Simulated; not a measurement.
## Ti$_{12}$Cl: geometry relaxation (part 1 of 2)

Ti$_{12}$Cl (slab, 13 atoms in the cell), computed with DFT PBE, scalar-relativistic, plane waves, PAW, PAW set soft_1, no spin polarisation.

The structure derives from an entry of the Crystallography Open Database. The input holds or restrains some coordinates. Figures and captions count atoms from 1; the log counts them from 0 in places.

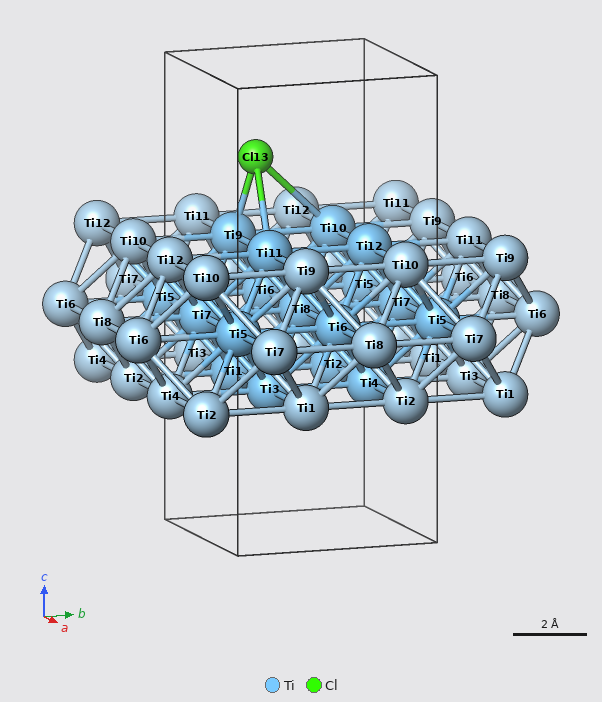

**Figure 1.** The input geometry (ball-and-stick view of the cell of the calculation, with the vacuum cut short, seen slightly off an axis; neighbours outside the cell are drawn fainter; atoms are numbered from 1 in the order of the input). An atom can appear more than once, as a periodic image. Near neighbours in the periodic cell (some may lie outside the picture): Ti has 8 Ti at 2.80 to 2.91 Å; Ti has 12 Ti at 2.80 to 2.91 Å; Ti has 1 Cl at 2.33 to 3.33 Å and 8 Ti at 2.80 to 2.91 Å; Cl has 3 Ti at 2.33 to 3.33 Å.

**Key numbers**

```csv
quantity,value
outcome,converged under the restraints of the input
electrons treated,151
free energy,−31070.9043 eV
"work function, top face",4.33 eV
"work function, bottom face",3.83 eV
Fermi energy,1.910 eV
gap on the k-point mesh,none (metallic)
final volume,652.84 Å³
work function (upper face),4.33 eV
"largest force (length of the vector) at the end, held atoms and coordinates included",0.457 eV/Å
hardware,"4 threads of AMD EPYC (Zen 3), 32 GiB of memory available, shared host"
wall time,62 s (CPU time 4 min)
peak memory,1.6 GiB
```

**Remarks**

Notes on the run: the density in the vacuum is higher than it should be, so vacuum levels may be off. The cell holds an odd number of electrons but the run has no spin polarisation.

**Input file**
```yaml
crystal:
  lattice:
    - [5.8150893831, 0.0, 0.0]
    - [0.0, 5.8150893831, 0.0]
    - [0.0, 0.0, 19.305982705]
  atoms:
    - { symbol: Ti, position: [0.25, 0.25, 0.2071896604] }
    - { symbol: Ti, position: [0.25, 0.75, 0.2071896604] }
    - { symbol: Ti, position: [0.75, 0.25, 0.2071896604] }
    - { symbol: Ti, position: [0.75, 0.75, 0.2071896604] }
    - { symbol: Ti, position: [0.0, 0.0, 0.3057583598] }
    - { symbol: Ti, position: [0.0, 0.5, 0.3057583598] }
    - { symbol: Ti, position: [0.5, 0.0, 0.3057583598] }
    - { symbol: Ti, position: [0.5, 0.5, 0.3057583598] }
    - { symbol: Ti, position: [0.25, 0.25, 0.4043297264] }
    - { symbol: Ti, position: [0.25, 0.75, 0.4043297264] }
    - { symbol: Ti, position: [0.75, 0.25, 0.4043297264] }
    - { symbol: Ti, position: [0.75, 0.75, 0.4043297264] }
    - { symbol: Cl, position: [0.3333333333, 0.3333333333, 0.519669923] }
basis:
  ecutwfc: 420
kpoints:
  mp_grid: { grid: [5, 5, 1] }
hamiltonian:
  xc: pbe
  pseudopotentials: { kind: paw, paw: { folder: soft_1 } }
scf:
  occupations: { method: gaussian, width: 0.1 }
output:
  forces: true
  eigenvalues: true
relax:
  adjacent_minimum: "off"
  f_tol: 0.025
  max_steps: 16
  constraints:
    - { sites: [0, 1, 2, 3, 4, 5, 6, 7, 8, 9, 10, 11] }
    - { sites: [12], fix: xy }
efield:
  axis: 3
  dipole_correction: true
  ramp_width: 0.04
```

Launched with:
```bash
dft run input.yaml --threads 4 --pin off --max-ram 12288MiB --backend cpu --events-out ev --progress --plain --runs-dir out
```

**Output**
```
Engine: dft, x86_64-unknown-linux-gnu
Pseudopotentials: kind: paw
Pseudopotential: Ti, paw, valence charge 12, recommended cutoff 420 eV (normal), [file]
Pseudopotential: Cl, paw, valence charge 7, recommended cutoff 420 eV (normal), [file]
Functional definition: PBE
  parameter kappa = 0.804
  parameter beta = 0.06672455060314922
  exchange = pbe_x(kappa = kappa, mu = beta*pi^2/3)
  correlation = pbe_c(beta = beta)
Crystal: 13 atoms, lattice volume = 652.837 Å³
Basis set: ecut = 420 eV, 12829 PW (Γ), exchange–correlation on 80×80×270 points (8 copies of the dense FFT grid, shifted against one another)
Bands: 91, of which v1, the nominal top of the filled ones, is band 76 counted from 1 (75 counted from 0)
Symmetry: 2 space group operations
Space group: Cm (ITA 8), of the structure as read, at distance tolerance 8.7e-5 Å
k-points: 9 of 25 (time reversal used)
Non-local potential: Ti, projectors of the file, l = 0: 3, l = 1: 2, l = 2: 3, l = 3: 1
Non-local potential: Cl, projectors of the file, l = 0: 2, l = 1: 2, l = 2: 1
PAW form: soft (Blöchl's): semilocal exchange-correlation on the pseudo side does not see the compensation charge
PAW one-centre angular grid: Ti, 590 points (default); XC on 64 Gauss nodes
PAW one-centre angular grid: Cl, 110 points (default); XC on 64 Gauss nodes
Initial density: superposition of atomic densities (neutral atoms: chi_scale 0, normalization atom)
Initial wavefunctions: pseudopotential atomic-orbital guess
Functional: x = pbe(κ = 0.804, μ = 0.2195149727645171), c = pbe(β = 0.06672455060314922)
SCF iter   1: F=—  HF=-31087.814208 eV  |F-HF|=—  |Δ(HF+E_count)|=         —  Δρ=6.27e-2  dr2=1.58e2  ethr=3.10e-3  p=-0.000 e·Å  D=-3.61e-7 V/Å  ΔV_dip=0.00 eV  dr2_dipole=4.79e-1  V_vac-E_F(+/−)=8.17/8.17 eV  ⟨swp⟩=10.1  Hψ=4008  notcnv=0
efield: sawtooth ramp at fractional position 0.8434 (placed from the atoms, in the widest stretch of the axis that holds none; the zero of the levels goes with the place), width 0.0400; the density the first Hamiltonian is built on has a dipole p = -0.000 e·Å; the dipole correction subtracts the counter field D = -3.61e-7 V/Å, which shifts the + side's vacuum level by +0.00 eV against the − side's; the planar-averaged density in the ramp window peaks in size at 3.9e-7 e/Å³
preconditioner: auto → LDOS  [metal: Δε(μ)=0.038 eV  Ē_g=3.434 eV  σ=0.100 eV  W_gap=0.21  n_scr=92 (ndim 8)  ℏωp=10.8 eV  f_vac=0.542  D(μ)=9.60/eV (n_scr^D=50)  β→1.0]
SCF iter   2: F=—  HF=-31103.836629 eV  |F-HF|=—  |Δ(HF+E_count)|=    1.60e1  Δρ=9.52e-2  dr2=6.68e2  ethr=3.10e-3  p=-0.763 e·Å  D=-2.11e-1 V/Å  ΔV_dip=4.08 eV  dr2_dipole=1.44e2  V_vac-E_F(+/−)=2.50/-1.59 eV  ⟨swp⟩=12.3  Hψ=6271  notcnv=0  defer=58  recentre
SCF iter   3: F=—  HF=-31072.741142 eV  |F-HF|=—  |Δ(HF+E_count)|=    3.11e1  Δρ=1.68e-2  dr2=1.48e1  ethr=3.10e-3  p=-0.177 e·Å  D=-4.90e-2 V/Å  ΔV_dip=0.95 eV  dr2_dipole=7.45e-2  V_vac-E_F(+/−)=6.32/5.39 eV  ⟨swp⟩=8.6  Hψ=3561  notcnv=0  defer=20
SCF iter   4: F=—  HF=-31070.966654 eV  |F-HF|=—  |Δ(HF+E_count)|=    1.77e0  Δρ=8.83e-3  dr2=8.05e-1  ethr=3.10e-3  p=0.161 e·Å  D=4.46e-2 V/Å  ΔV_dip=-0.86 eV  dr2_dipole=1.01e-2  V_vac-E_F(+/−)=4.54/5.39 eV  ⟨swp⟩=4.7  Hψ=1452  notcnv=0  defer=45
SCF iter   5: F=—  HF=-31070.911693 eV  |F-HF|=—  |Δ(HF+E_count)|=   5.50e-2  Δρ=4.03e-3  dr2=4.48e-1  ethr=5.33e-4  p=0.017 e·Å  D=4.70e-3 V/Å  ΔV_dip=-0.09 eV  dr2_dipole=4.84e-2  V_vac-E_F(+/−)=4.53/4.62 eV  ⟨swp⟩=7.2  Hψ=1778  notcnv=0  defer=30
SCF iter   6: F=—  HF=-31070.897086 eV  |F-HF|=—  |Δ(HF+E_count)|=   1.46e-2  Δρ=3.20e-3  dr2=2.37e-1  ethr=2.97e-4  p=-0.047 e·Å  D=-1.30e-2 V/Å  ΔV_dip=0.25 eV  dr2_dipole=7.41e-2  V_vac-E_F(+/−)=4.30/4.05 eV  ⟨swp⟩=3.7  Hψ=1231  notcnv=0  defer=26
SCF iter   7: F=—  HF=-31070.902239 eV  |F-HF|=—  |Δ(HF+E_count)|=   5.15e-3  Δρ=1.48e-3  dr2=9.70e-2  ethr=1.57e-4  p=-0.047 e·Å  D=-1.29e-2 V/Å  ΔV_dip=0.25 eV  dr2_dipole=3.01e-2  V_vac-E_F(+/−)=4.37/4.12 eV  ⟨swp⟩=2.0  Hψ=973  notcnv=0  defer=24
SCF iter   8: F=—  HF=-31070.903426 eV  |F-HF|=—  |Δ(HF+E_count)|=   1.19e-3  Δρ=4.69e-4  dr2=1.25e-2  ethr=6.42e-5  p=-0.049 e·Å  D=-1.36e-2 V/Å  ΔV_dip=0.26 eV  dr2_dipole=1.83e-3  V_vac-E_F(+/−)=4.38/4.12 eV  ⟨swp⟩=1.9  Hψ=888  notcnv=0  defer=24
SCF iter   9: F=—  HF=-31070.903618 eV  |F-HF|=—  |Δ(HF+E_count)|=   1.92e-4  Δρ=3.39e-4  dr2=6.29e-3  ethr=8.26e-6  p=-0.067 e·Å  D=-1.87e-2 V/Å  ΔV_dip=0.36 eV  dr2_dipole=5.54e-4  V_vac-E_F(+/−)=4.36/4.00 eV  ⟨swp⟩=2.7  Hψ=1077  notcnv=0  defer=22
SCF iter  10: F=—  HF=-31070.904182 eV  |F-HF|=—  |Δ(HF+E_count)|=   5.64e-4  Δρ=2.75e-4  dr2=3.23e-3  ethr=4.16e-6  p=-0.086 e·Å  D=-2.39e-2 V/Å  ΔV_dip=0.46 eV  dr2_dipole=8.90e-4  V_vac-E_F(+/−)=4.33/3.87 eV  ⟨swp⟩=2.1  Hψ=913  notcnv=0  defer=22
SCF iter  11: F=—  HF=-31070.904113 eV  |F-HF|=—  |Δ(HF+E_count)|=   6.90e-5  Δρ=9.37e-5  dr2=2.78e-4  ethr=2.14e-6  p=-0.092 e·Å  D=-2.55e-2 V/Å  ΔV_dip=0.49 eV  dr2_dipole=5.58e-5  V_vac-E_F(+/−)=4.33/3.84 eV  ⟨swp⟩=1.9  Hψ=809  notcnv=0  defer=22
SCF iter  12: F=—  HF=-31070.904229 eV  |F-HF|=—  |Δ(HF+E_count)|=   1.17e-4  Δρ=3.34e-5  dr2=9.81e-6  ethr=1.84e-7  p=-0.094 e·Å  D=-2.60e-2 V/Å  ΔV_dip=0.50 eV  dr2_dipole=1.53e-8  V_vac-E_F(+/−)=4.33/3.83 eV  ⟨swp⟩=2.6  Hψ=1038  notcnv=0  defer=22
SCF iter  13: F=-31070.904260 eV  HF=-31070.904258 eV  |F-HF|=1.73e-6  |Δ(HF+E_count)|=   2.85e-5  Δρ=1.55e-5  dr2=2.02e-6  ethr=6.49e-9  p=-0.094 e·Å  D=-2.60e-2 V/Å  ΔV_dip=0.50 eV  dr2_dipole=1.24e-7  V_vac-E_F(+/−)=4.33/3.83 eV  ⟨swp⟩=23.6  Hψ=5007  notcnv=0
WARN: efield: at this solve's end the planar-averaged density reaches 1.40e-5 e/Å³ inside the ramp window [0.7916, 0.9352] (bound 1e-5 e/Å³); the window's nearer edge stands 5.25 Å from this solve's nearest atom along the axis. Its work functions, free energy, forces, stress, dipole, levels and responses can be off, and this figure does not tell by how much. A short vacuum, a low `basis.ecutwfc` or `basis.ecutrho_ratio` and negative occupations (`scf.occupations.method`) can put density there. See the manual's quickstart, § The vacuum guard
SCF 1 converged in 13 iterations: F = -31070.904260 eV  dr2 = 2.02e-6
  greatest PAW one-centre occupation: 0.999 electrons in one spin orbital (limit 2), on the Ti atom at site 4 (counted from 0), in its partial waves of l = 0
relax step   1: F+E_penalty+E_count = -31070.90425972 eV  Δ(F+E_penalty+E_count) = +0.000e0 eV  max|allowed force component| = 2.871e-2 eV/Å  Δτ_max = 0.0000 Å  (13 SCF iters, dr2 threshold 1.56e-5 eV, accepted)
Initial density: handed on by an earlier stage of this run
Initial wavefunctions: those handed on with the density
iter 1 solved again at ethr=3.67e-8 eV; its pass at ethr=3.10e-3 eV (dr2=5.55e-5 eV) is discarded
SCF iter   1: F=—  HF=-31070.903920 eV  |F-HF|=—  |Δ(HF+E_count)|=         —  Δρ=5.22e-5  dr2=5.54e-5  ethr=3.67e-8  p=-0.094 e·Å  D=-2.60e-2 V/Å  ΔV_dip=0.50 eV  dr2_dipole=1.31e-5  V_vac-E_F(+/−)=4.33/3.83 eV  ⟨swp⟩=2.0  Hψ=2155  notcnv=0
efield: sawtooth ramp at fractional position 0.8434 (handed on by an earlier solve), width 0.0400; the density the first Hamiltonian is built on has a dipole p = -0.094 e·Å; the dipole correction subtracts the counter field D = -2.60e-2 V/Å, which shifts the + side's vacuum level by +0.50 eV against the − side's; the planar-averaged density in the ramp window peaks in size at 1.4e-5 e/Å³
preconditioner: auto → LDOS  [metal: Δε(μ)=0.012 eV  Ē_g=3.026 eV  σ=0.100 eV  W_gap=0.07  n_scr=92 (ndim 8)  ℏωp=10.8 eV  f_vac=0.563  D(μ)=30.26/eV (n_scr^D=260)  β→1.0]
SCF iter   2: F=—  HF=-31070.904310 eV  |F-HF|=—  |Δ(HF+E_count)|=   3.90e-4  Δρ=3.59e-5  dr2=1.53e-5  ethr=3.67e-8  p=-0.093 e·Å  D=-2.57e-2 V/Å  ΔV_dip=0.50 eV  dr2_dipole=3.70e-7  V_vac-E_F(+/−)=4.33/3.83 eV  ⟨swp⟩=3.0  Hψ=1180  notcnv=0
SCF iter   3: F=—  HF=-31070.904307 eV  |F-HF|=—  |Δ(HF+E_count)|=   2.43e-6  Δρ=1.25e-5  dr2=2.36e-6  ethr=1.01e-8  p=-0.093 e·Å  D=-2.58e-2 V/Å  ΔV_dip=0.50 eV  dr2_dipole=1.14e-9  V_vac-E_F(+/−)=4.33/3.83 eV  ⟨swp⟩=3.0  Hψ=1401  notcnv=0
SCF iter   4: F=—  HF=-31070.904307 eV  |F-HF|=—  |Δ(HF+E_count)|=   5.94e-8  Δρ=4.25e-6  dr2=5.00e-7  ethr=1.56e-9  p=-0.093 e·Å  D=-2.57e-2 V/Å  ΔV_dip=0.50 eV  dr2_dipole=5.67e-8  V_vac-E_F(+/−)=4.33/3.83 eV  ⟨swp⟩=3.0  Hψ=1167  notcnv=0
SCF iter   5: F=—  HF=-31070.904307 eV  |F-HF|=—  |Δ(HF+E_count)|=   1.70e-7  Δρ=4.22e-6  dr2=2.22e-7  ethr=3.31e-10  p=-0.093 e·Å  D=-2.57e-2 V/Å  ΔV_dip=0.50 eV  dr2_dipole=2.44e-8  V_vac-E_F(+/−)=4.33/3.83 eV  ⟨swp⟩=2.0  Hψ=1059  notcnv=0
SCF iter   6: F=-31070.904307 eV  HF=-31070.904307 eV  |F-HF|=5.96e-9  |Δ(HF+E_count)|=   1.59e-8  Δρ=9.02e-7  dr2=1.36e-8  ethr=6.62e-11  p=-0.093 e·Å  D=-2.57e-2 V/Å  ΔV_dip=0.50 eV  dr2_dipole=2.06e-9  V_vac-E_F(+/−)=4.33/3.83 eV  ⟨swp⟩=9.6  Hψ=3081  notcnv=0
WARN: efield: at this solve's end the planar-averaged density reaches 1.40e-5 e/Å³ inside the ramp window [0.7916, 0.9352] (bound 1e-5 e/Å³); the window's nearer edge stands 5.25 Å from this solve's nearest atom along the axis. Its work functions, free energy, forces, stress, dipole, levels and responses can be off, and this figure does not tell by how much. A short vacuum, a low `basis.ecutwfc` or `basis.ecutrho_ratio` and negative occupations (`scf.occupations.method`) can put density there. See the manual's quickstart, § The vacuum guard
SCF 2 converged in 6 iterations: F = -31070.904307 eV  dr2 = 1.36e-8
relax step   2: F+E_penalty+E_count = -31070.90430723 eV  Δ(F+E_penalty+E_count) = -4.751e-5 eV  max|allowed force component| = 6.693e-3 eV/Å  Δτ_max = 0.0026 Å  (6 SCF iters, accepted)
```

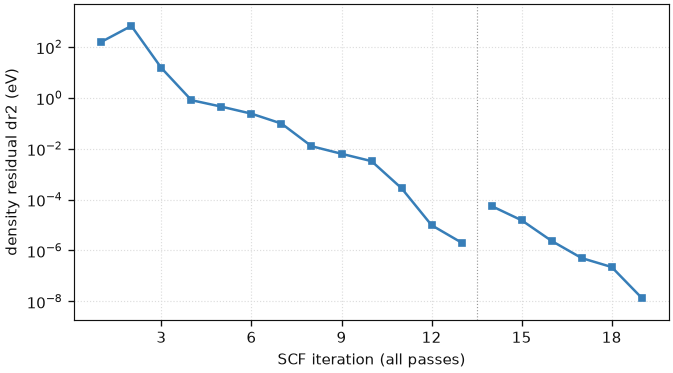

**Figure 2.** Convergence of the self-consistent field: density residual dr2 against the SCF iteration. The dotted lines part the SCF passes of the relaxation: geometry steps, rejected trials and re-solves on a re-selected basis. The passes take 13 and 6 iterations.

```
SCF converged after 6 iterations
Free energy (F): -31070.904307 eV
Harris-Foulkes:  -31070.904307 eV  (|F-HF|=5.96e-9)
Internal energy: -31070.753019 eV  (E = F + TS)
E sigma→0 (E₀):  -31070.828663 eV
Entropy (-TS):   -0.151288 eV (-11.638 meV/atom)
Fermi energy:    1.909859 eV
Dipole field:    D = -0.025746 V/Å  (p = -0.092886 e·Å, saw-weighted, corrected)
Work function:   Φ+ = 4.3272 eV   Φ− = 3.8301 eV
Levels:          The Fermi level and band energies are counted from a zero that moves with the ramp; work functions are not
Vacuum region:   at the solve's end the planar-averaged density reaches 1.40e-5 e/Å³ inside the ramp window [0.7916, 0.9352] (bound 1e-5 e/Å³)
```
